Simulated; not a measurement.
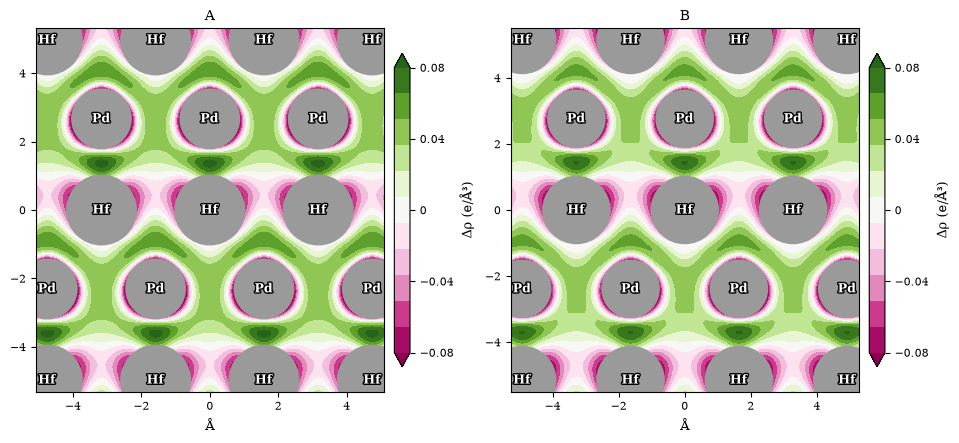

HfPd: deformation density on the (001) plane of the conventional cell at two volumes, with the same fractional coordinates and one colour scale. Grey discs cover the cores. Panel A has 90 % of the volume of panel B.

Space group Cmcm. The cell comes from a database of computed structures, not from a measurement.

Method: DFT PBE, scalar-relativistic, plane waves, PAW.

> How do bonds, bonding charge and pressure respond to this change of volume?

From B to A, Hf–Pd goes from 2.76 to 2.67 Å, and Δρ at its midpoint from +0.080 to +0.085 e/Å³.
- The pressure is 4 GPa in B and 26 GPa in A.
- The rearranged charge is 0.40 e an atom in B and 0.38 e in A.
- The scaled cell isn't relaxed: forces reach 0.4 eV/Å.

Run times: 75 s (base cell) and 71 s (scaled cell), on 1 thread of Arm Neoverse V2 (shared host).
